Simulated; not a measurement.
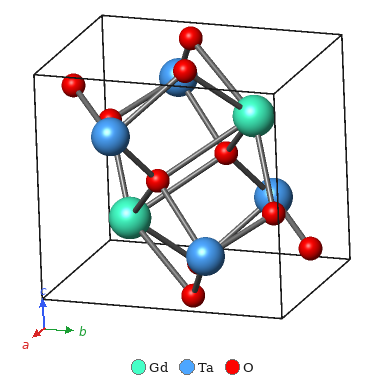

System: GdTaO₄, space group P2/c (No. 13). The picture shows the cell.

Starting cell:
```xyz
12
Lattice="5.1677 0.0000 0.6069 0.0000 5.5885 0.0000 0.0009 0.0000 5.3944" Properties=species:S:1:pos:R:3 pbc="T T T"
Gd    2.5841    1.3035    1.6520
Gd    2.5846    4.2851    4.3493
Ta    0.0002    3.8533    1.3486
Ta    0.0007    1.7353    4.0458
O     1.1770    3.1591    2.8100
O     3.9912    3.1591    0.4940
O     3.9917    2.4295    3.1913
O     1.1775    2.4295    5.5073
O     1.2789    5.0796    0.7186
O     3.8893    5.0796    2.5855
O     3.8898    0.5090    5.2827
O     1.2794    0.5090    3.4158
```

One of the inputs:
```
crystal:
  lattice:
    - [5.1677178871, 0.0, 0.6068626056]
    - [0.0, 5.5885343532, 0.0]
    - [0.0009465982, 0.0, 5.3944482049]
  atoms:
    - { symbol: Gd, position: [0.5, 0.2332385312, 0.25], spin: 7.0 }
    - { symbol: Gd, position: [0.5, 0.7667614688, 0.75], spin: -7.0 }
    - { symbol: Ta, position: [0.0, 0.6894956956, 0.25] }
    - { symbol: Ta, position: [0.0, 0.3105043044, 0.75] }
    - { symbol: O, position: [0.2276689484, 0.565275207, 0.4953028738] }
    - { symbol: O, position: [0.7723310516, 0.565275207, 0.0046971262] }
    - { symbol: O, position: [0.7723310516, 0.434724793, 0.5046971262] }
    - { symbol: O, position: [0.2276689484, 0.434724793, 0.9953028738] }
    - { symbol: O, position: [0.2474566134, 0.9089246979, 0.1053696076] }
    - { symbol: O, position: [0.7525433866, 0.9089246979, 0.3946303924] }
    - { symbol: O, position: [0.7525433866, 0.0910753021, 0.8946303924] }
    - { symbol: O, position: [0.2474566134, 0.0910753021, 0.6053696076] }
basis:
  ecutwfc: 420
  ecutrho_ratio: 4
kpoints:
  mp_grid: { grid: [4, 4, 4] }
hamiltonian:
  xc: pbe
  hubbard: { sites: [{ species: Gd, l: f, u_eff: 6.0 }] }
scf:
  occupations: { method: gaussian, width: 0.05 }
  lower_state_search: "off"
output:
  forces: true
  stress: true
  eigenvalues: true
  populations: true
  hubbard: { sites: [{ species: Gd, l: f }] }
  write_density: true
  write_potential: true
  elf: true
  volumetric_format: npy
magnetization:
  spin_polarized: true
checkpoint:
  read: start.run
  write: ck
  compress: false
  write_wavefunctions: false
  write_every: 100000
```

Run as:
```bash
dft run input.yaml --threads 4 --pin off --max-ram 8192MiB --backend cpu --events-out ev --progress --plain --runs-dir out
```

Calculation: plane-wave density functional theory, PAW datasets, Gaussian smearing 0.05 eV: magnetic starts at the geometry given; energies counted from the first row's state on a like mesh; signs (u up, d down) over the magnetic atoms in order. Level: PBE+U, collinear spin. Hubbard U_eff: Gd 6 eV.

| setting | value |
| --- | --- |
| PAW set | soft_2 |
| wave cutoff | 420 eV |
| k mesh of first row | 4×4×4 |

Key: 1 = ferromagnetic (signs uu); 2 = no spin polarisation; 3 = antiferromagnetic in the cell (signs ud); 4 = small parallel starting moments (signs uu).

What does the calculation give for the energy relative to the first start of each magnetic start?

Among these starts the lowest are no. 3, no. 1 and no. 4, which are equal within what the calculation resolves; no. 2 is 1664 meV/atom higher.

```
magnetic start  energy relative to the first start (meV/atom)  largest moment (μB)  pressure (GPa)  gap on the k mesh (eV)
         no. 1                                              0                 6.87            0.00                   4.068
         no. 2                                           1664                 0.00           -0.35                   0.000
         no. 3                                              0                 6.87           -0.01                   4.107
         no. 4                                              0                 6.87            0.00                   4.068
```

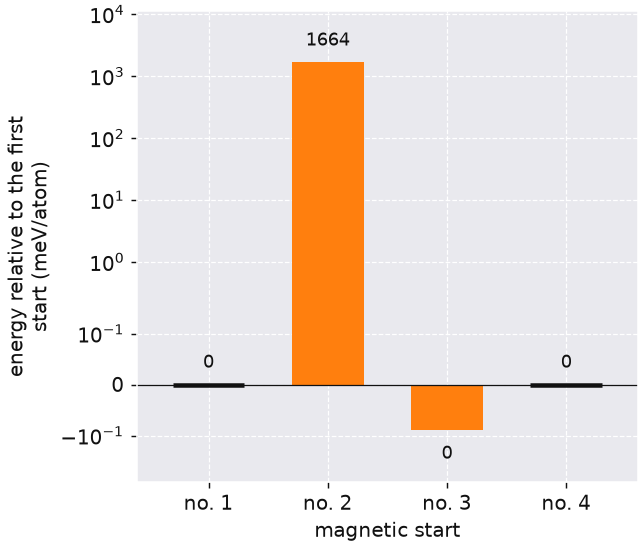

The energy axis is linear near zero and logarithmic beyond.

Timing: 4 of the runs behind this (inputs of 12 atoms) took 12 to 53 s of wall time each, on 4 threads of Arm Neoverse V2. Among them: PBE+U single point, 45 s; PBE+U fixed-volume relaxation, 53 s. This isn't a like-for-like benchmark. The hosts were shared with other jobs. The program was a development build.
